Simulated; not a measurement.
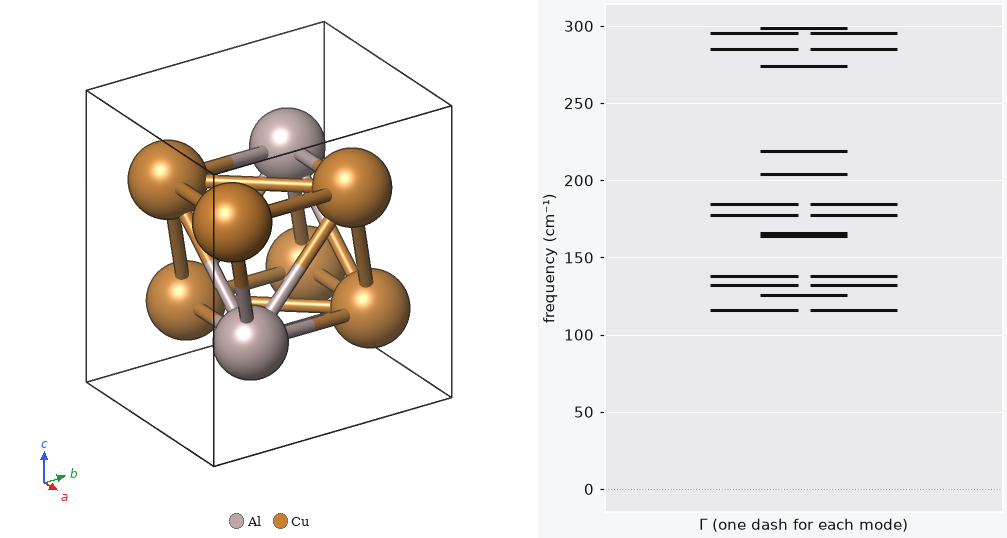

The picture above shows the zone-centre optical phonon frequencies (the three acoustic modes are left out) for AlCu₃, space group P6_3/mmc (No. 194). The conventional cell is drawn beside the plot.

Structure:
```
Al Cu
1.0
     5.17950    0.00000    0.00000
    -2.58975    4.48558    0.00000
     0.00000    0.00000    4.20244
Al Cu
2 6
Direct
  0.66667 0.33333 0.25000
  0.33333 0.66667 0.75000
  0.33044 0.16522 0.75000
  0.83478 0.16522 0.75000
  0.83478 0.66956 0.75000
  0.66956 0.83478 0.25000
  0.16522 0.83478 0.25000
  0.16522 0.33044 0.25000
```

How it was computed, with an electronic-structure code: harmonic phonon frequencies at the zone centre with atoms at rest in the given cell, without the long-range term of polar modes, the three translations left out, imaginary frequencies are negative; plane waves with PAW datasets, Γ-centred k mesh. Level: PBEsol, no spin polarisation.

| setting | value |
| --- | --- |
| wave cutoff | 420 eV |
| k mesh | 12×12×8 |
| occupations | Fermi–Dirac |
| smearing width | 0.15 eV |
| volume relative to the relaxed cell | 1.02 |
| phonon method | linear response |

Are there unstable modes?

Answer. No frequency is imaginary, so the structure is stable to these displacements (zone-boundary modes weren't tested here).

What is the highest frequency?

Answer. The highest mode lies at 299.0 cm⁻¹.

Keep in mind: metal sensitive to the k mesh.

The computed values:

```tsv
frequency (cm⁻¹)
115.7
115.7
125.9
132.2
132.2
138.1
138.1
163.6
165.9
177.3
177.3
184.8
184.8
204.1
219.2
273.8
285.1
285.1
295.6
295.6
299.0
```

Timing: the PBEsol phonon run behind this took 19 min of wall time on 2 threads of Intel Xeon 6975P-C (Granite Rapids), with a peak memory of 5.4 GiB. Launch command: `dft run input.yaml --threads 2 --pin off --max-ram 7168MiB --backend cpu --events-out ev --progress --plain --runs-dir out`. The host was shared with other jobs. The program was a development build.
